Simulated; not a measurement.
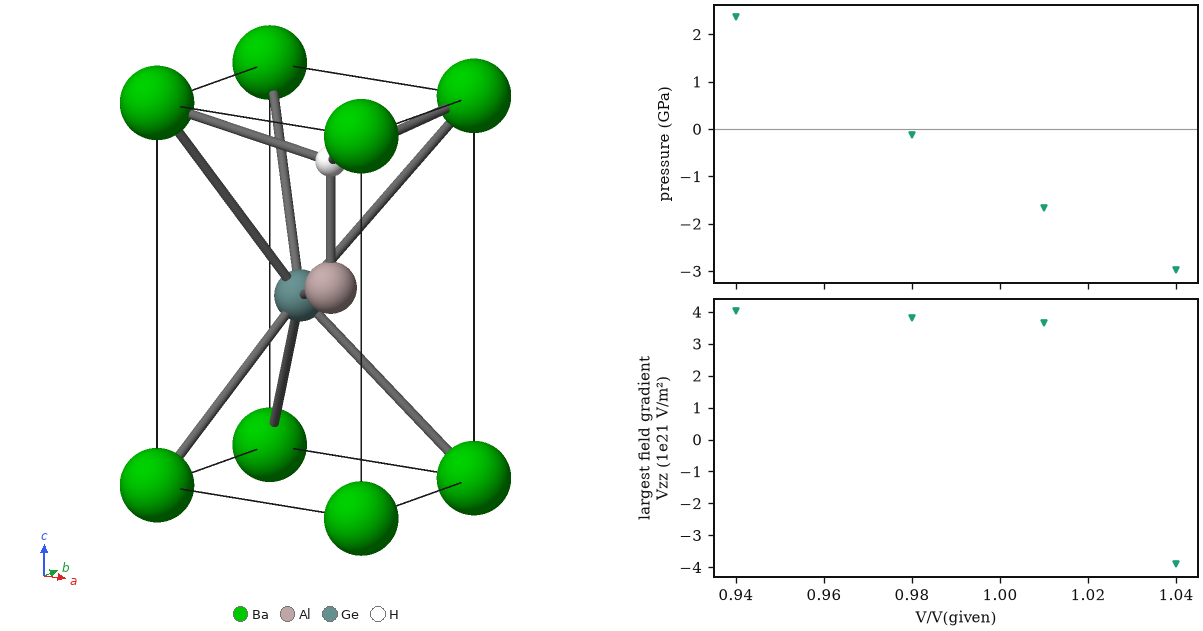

The picture above shows the pressure and largest field gradient Vzz against V/V(given) for BaAlGeH, space group P3m1 (No. 156). The conventional cell is drawn beside the plot.

Structure:
```cif
data_structure
_symmetry_space_group_name_H-M 'P 1'
_symmetry_Int_Tables_number 1
_cell_length_a 4.3448
_cell_length_b 4.3448
_cell_length_c 5.2161
_cell_angle_alpha 90.000
_cell_angle_beta 90.000
_cell_angle_gamma 120.000
_cell_volume 85.27
loop_
_atom_site_label
_atom_site_type_symbol
_atom_site_fract_x
_atom_site_fract_y
_atom_site_fract_z
_atom_site_occupancy
Ba1 Ba 0.00000 0.00000 0.00000 1
Al1 Al 0.66667 0.33333 0.53950 1
Ge1 Ge 0.33333 0.66667 0.45510 1
H1 H 0.66667 0.33333 0.87030 1
```

How it was computed, with an electronic-structure code: periodic Kohn-Sham DFT of a crystal at fixed atoms, scaled to the stated factor times the given cell; pressure positive in compression. Level: PBEsol.

- method: frozen-core PAW
- relativity: scalar
- k mesh: 8×8×6
- occupations: Fermi–Dirac
- smearing width: 0.02 eV
- wave cutoff: 420 eV
- PAW set: soft_2

V(given) is 21.32 Å³/atom.

The point at V/V(given) 1.00 is left out of the plot. What does the calculation give there?

```
V/V(given)  pressure (GPa)  largest field gradient Vzz (1e21 V/m²)
      1.00          -1.185                                   3.713
```

Limits of the calculation: PAW files made with PBE; field gradient without spin-orbit coupling on heavy atoms; no spin-orbit coupling on heavy atoms; the atomic fractions, and in a volume scan the shape, are frozen while scaling, which makes layered, chain and framework solids too stiff.

Timing: 5 timed runs behind this (inputs of 4 atoms) needed 6 to 37 s of wall time each (median 6.4 s), on one thread of Intel Xeon 6975P-C (Granite Rapids). Launch command: `dft run input.yaml --threads 1 --pin off --max-ram 4096MiB --backend cpu --events-out ev --progress --plain --runs-dir out`. The hosts were shared, and the program was a development build.
